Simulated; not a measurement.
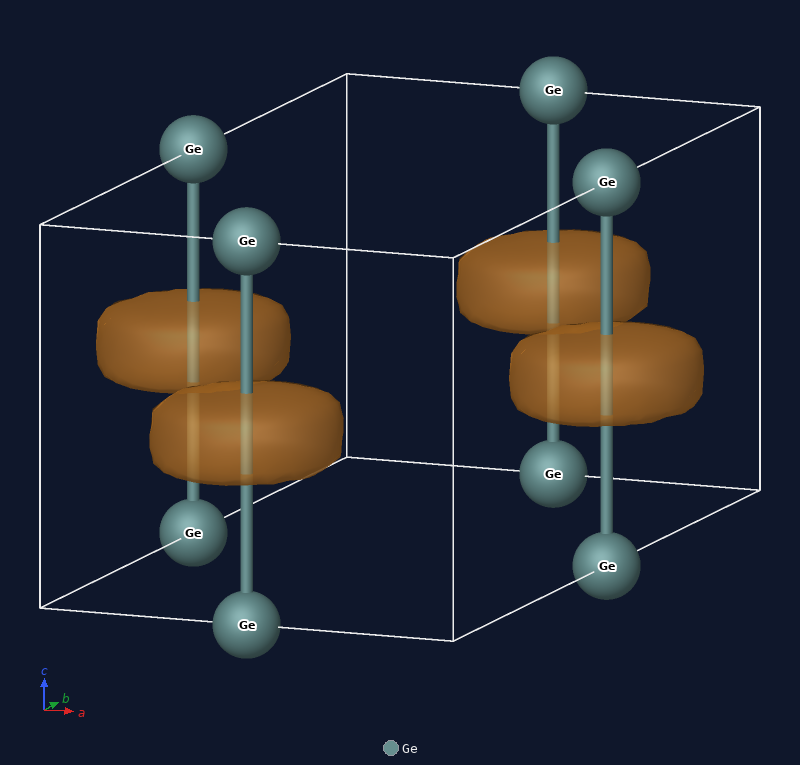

*Ge. Isosurface of the ELF at 0.55 (orange), seen slightly off an axis. Only the valence region is drawn (cores and ρ < 0.01 e/Å³ removed). Sticks mark near contacts.*

Space group Cmmm; a cell that goes back to a database of computed crystals (as listed there, or changed since), not necessarily the ambient phase.

The calculation used DFT r2SCAN, scalar-relativistic, plane waves, PAW.

Core electrons are frozen (PAW), and the valence fields are smoothed inside the atomic spheres.

```
Ge
1.0
     2.85171    0.00000    0.00000
     0.00000    5.24474    0.00000
     0.00000    0.00000    2.50313
Ge
2
Direct
  0.00000 0.50000 0.00000
  0.50000 0.00000 0.00000
```

What do the ELF domains correspond to?

Answer. The surface consists of two regions between bonded Ge–Ge atoms, counted in one cell of 2 atoms. Any copies at cell faces, edges or corners count once. Along the contacts the grid gives the following. Ge–Ge (2.50 Å): the ELF peaks at about 0.70 between the atoms.

Does the calculation make it a metal, or give it a gap?

Answer. It is metallic or semimetallic at this level of theory: no gap opens.

The r2SCAN single point behind this needed 69 s of wall time on one thread of Intel Xeon at 2.7 GHz, with a peak memory of 1 GiB. Launch command: `dft run input.yaml --threads 1 --pin off --max-ram 2560MiB --backend cpu --events-out ev --progress --plain --runs-dir out`. The host was shared with other jobs. The program was a development build.
